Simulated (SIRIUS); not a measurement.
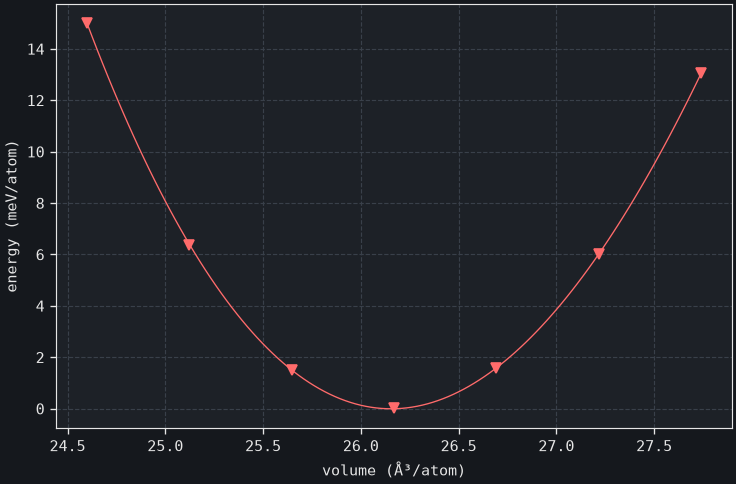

Plotted: energy against volume for MgSe, space group F-43m (No. 216).

The given structure:
```yaml
crystal:
  lattice:
    - [0.00000, 2.96893, 2.96893]
    - [2.96893, 0.00000, 2.96893]
    - [2.96893, 2.96893, 0.00000]
  atoms:
    - { symbol: Se, position: [0.75000, 0.75000, 0.75000] }
    - { symbol: Mg, position: [0.00000, 0.00000, 0.00000] }
```

Method: all-electron LAPW DFT, no spin polarisation; energies at scaled volumes of the given cell, shape and fractions fixed, counted from the fit's minimum, third-order Birch-Murnaghan fit (SIRIUS 7.12.0). Level: PBEsol.

- k mesh: 8×8×8
- occupations: Fermi–Dirac
- smearing width: 0.05 eV
- potentials: all electron FP LAPW
- program settings: basis apw+lo standard, gk cutoff 3.51 1/bohr, pw cutoff 20 1/bohr

This calculation gives: equilibrium volume 26.16 Å³/atom and bulk modulus 47.5 GPa.

Now Mg is replaced by Zn on all its sites, which gives ZnSe in the same structure. What happens?

The equilibrium volume falls from 26.16 to 22.33 Å³/atom (−15 %) and the bulk modulus rises from 47.5 to 64.3 GPa (+35 %).

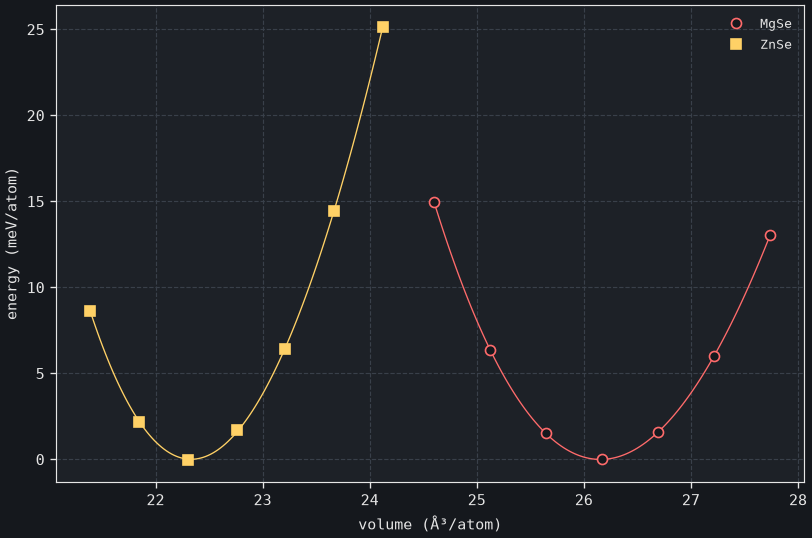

The two results together.

V0 and the bulk modulus come from third-order Birch–Murnaghan fits.

Run times: of two timed runs behind this (PBEsol equation of state; inputs of 2 atoms), the shorter took 5.7 min of wall time and the longer 6.1 min, on one thread of Arm Neoverse V1 or Arm Neoverse V2. The hosts were shared with other jobs, which can slow a run.
